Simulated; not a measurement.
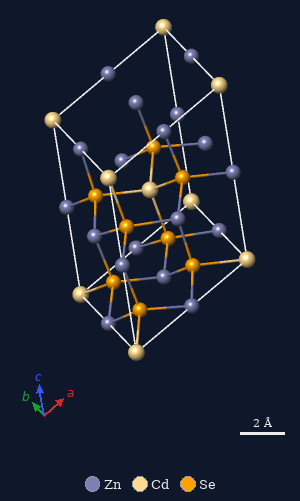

Starting frame of a dynamics run of a 16-atom cell of Zn3CdSe4 (set up in P-43m). A ball-and-stick model of the reduced simulation cell, seen slightly off an axis. Bonds to atoms that aren't drawn are left out. Lengths and directions refer to the drawn axes.

All numbers below come from DFT PBE, scalar-relativistic, plane waves, PAW.

Input file:
```yaml
crystal:
  lattice:
    - [-5.8572017562, 5.8572017562, 0.0]
    - [0.0, 5.8572017562, -5.8572017562]
    - [-5.8572017562, 0.0, -5.8572017562]
  atoms:
    - { symbol: Zn, position: [0.0, 0.5, 0.0] }
    - { symbol: Zn, position: [0.5, 0.0, 0.5] }
    - { symbol: Zn, position: [0.5, 0.0, 0.0] }
    - { symbol: Zn, position: [0.0, 0.5, 0.5] }
    - { symbol: Zn, position: [0.5, 0.5, 0.0] }
    - { symbol: Zn, position: [0.0, 0.0, 0.5] }
    - { symbol: Cd, position: [0.5, 0.5, 0.5] }
    - { symbol: Cd, position: [0.0, 0.0, 0.0] }
    - { symbol: Se, position: [0.63075114, 0.10774658, 0.63075114] }
    - { symbol: Se, position: [0.13075114, 0.60774658, 0.13075114] }
    - { symbol: Se, position: [0.63075114, 0.63075114, 0.63075114] }
    - { symbol: Se, position: [0.13075114, 0.13075114, 0.13075114] }
    - { symbol: Se, position: [0.10774658, 0.63075114, 0.63075114] }
    - { symbol: Se, position: [0.60774658, 0.13075114, 0.13075114] }
    - { symbol: Se, position: [0.63075114, 0.63075114, 0.10774658] }
    - { symbol: Se, position: [0.13075114, 0.13075114, 0.60774658] }
basis:
  ecutwfc: 420
kpoints:
  mp_grid: { grid: [2, 2, 2], shift: [0.5, 0.5, 0.5] }
hamiltonian:
  xc: pbe
scf:
  occupations: { method: fermi_dirac, width: 0.1034 }
  lower_state_search: "off"
  convergence: { dr2_threshold: 1.0e-07 }
output:
  forces: true
  stress: true
md:
  timestep: 3.0
  n_steps: 25
  ensemble: nvt_langevin
  temperature: 1200.0
  initial_velocities: maxwell_boltzmann
  seed: 35324
  friction: 0.02
```

Run as
```bash
dft run input.yaml --threads 4 --pin off --max-ram 5120MiB --backend cpu --events-out ev --progress --plain --runs-dir out
```

What does the trajectory do?

Answer. Over the second half the temperature averages 969 K (spread ±140 K). The potential energy in the second half lies on average 116 meV per atom above the first frame. The mean pressure there is 2.1 GPa. In the second half of the run the atoms are, in the root-mean-square, this far from where they began (common drift taken out): Zn 0.24 Å, Cd 0.21 Å, Se 0.18 Å. The run lasts only 75 fs, too short to tell vibration from diffusion.

Along the run (each row but the first and the last is the mean over the interval that it begins):

```csv
time (fs),potential energy (meV/atom),T (K),p (GPa)
0.0,0.0,1125,0.4
9.0,17.0,948,0.6
18.0,39.5,634,0.8
27.0,62.5,866,1.3
36.0,88.0,896,1.8
45.0,112.4,985,2.2
54.0,127.9,856,2.3
63.0,122.0,953,2.1
72.0,117.1,1209,2.1
```

The paths of the atoms, magnified 2 times:

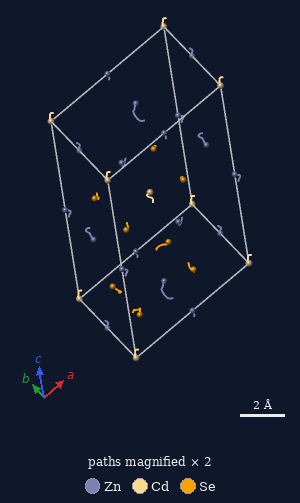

The run took roughly 6 core-minutes on a shared host.
